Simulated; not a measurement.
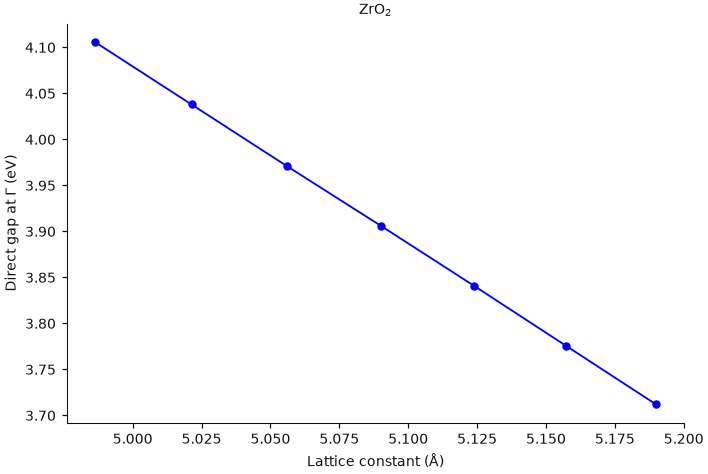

Direct gap at Γ.

System: fluorite-type ZrO$_{2}$, space group Fm-3m (No. 225), 3 atoms in the primitive cell. The cell is scaled uniformly. Method: rPW86-PBE+rVV10, built-in PAW, no spin polarisation, no spin-orbit coupling, 9×9×9 k mesh, 420 eV cutoff, Fermi-Dirac smearing of 0.05 eV.

> How does this gap move from a = 4.986 Å to a = 5.190 Å?

Γ falls by 0.40 eV.

> What is the deformation potential dE/d ln V?

A straight line against ln V has a slope of −3.3 eV at Γ.

The values:
```csv
cell,Γ (eV)
a = 4.986 Å,4.11
a = 5.021 Å,4.04
a = 5.056 Å,3.97
a = 5.090 Å,3.91
a = 5.124 Å,3.84
a = 5.157 Å,3.78
a = 5.190 Å,3.71
```

The smallest gap over all k points computed is 3.60, 3.54, 3.48, 3.42, 3.36, 3.30 and 3.25 eV in turn; it lies up to 0.50 eV under the lowest value plotted. The PAW data sets were made with another functional. LDA, GGA and most meta-GGA functionals understate gaps. The usual form of ZrO2 is monoclinic (baddeleyite). A mesh with an odd division misses points of the zone boundary, where a smaller gap can lie.

Run times: 7 timed runs behind this (inputs of 3 atoms) needed 1.1 to 1.3 s of wall time each (median 1.2 s), on 2 threads of Arm Neoverse V1. Launch command: `dft run input.yaml --threads 2 --pin off --max-ram 5120MiB --backend cpu --events-out ev --progress --plain --runs-dir out`. The hosts were shared with other jobs. The program was a development build.
